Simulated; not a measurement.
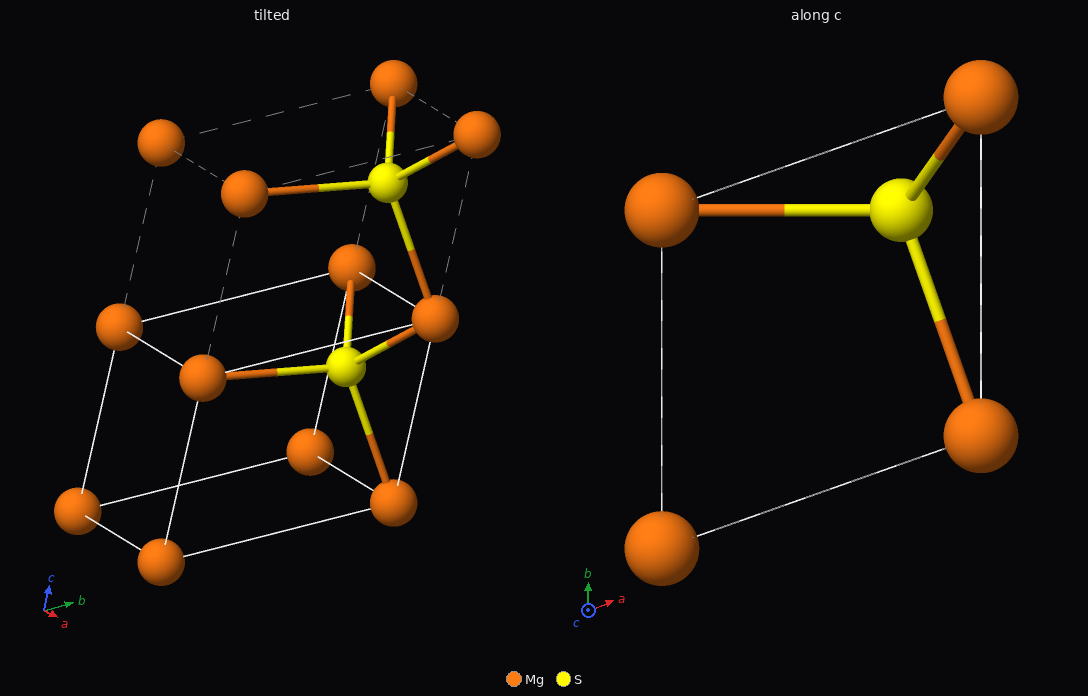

Shown here is a ball-and-stick view of the crystal, taken slightly off an axis and along the c axis. Solid lines give the simulation cell, repeated here 1×1×2 times.

Here is the input:
```yaml
crystal:
  lattice:
    - [0.0, 2.848606996, 2.848606996]
    - [2.848606996, 0.0, 2.848606996]
    - [2.848606996, 2.848606996, 0.0]
  atoms:
    - { symbol: Mg, position: [0.0, 0.0, 0.0] }
    - { symbol: S, position: [0.75, 0.75, 0.75] }
basis:
  ecutwfc: 420
kpoints:
  mp_grid: { grid: [8, 8, 8] }
hamiltonian:
  xc: pbe
scf:
  occupations: { method: fixed }
output: {}
phonons:
  method: dfpt
  dielectric: true
  rigid_motions: translations
```
Run as:
```sh
dft run input.yaml --threads 4 --pin off --max-ram 6144MiB --backend cpu --events-out ev --progress --plain --runs-dir out
```

Calculation details: DFT PBE, scalar-relativistic, plane waves, PAW; plane-wave cutoff 420 eV, an 8×8×8 mesh of k-points, no spin polarisation.

**Classify it as metallic or gapped, with the value.**

An insulator at this level, with a gap of 3.37 eV on the k-mesh (the true edges may lie between mesh points, so the gap can be somewhat smaller).

**What is the electronic dielectric constant?**

ε∞ averages 4.0.

The cell started as a structure listed in the Materials Project. Earlier steps of the study may have refined or changed the cell and positions. It went into a calculation with the program.

A run of the PBE phonon calculation behind this took 12 s on 4 threads of Arm Neoverse V1, with a peak memory of 0.48 GiB. The host was shared, and the program was a development build.
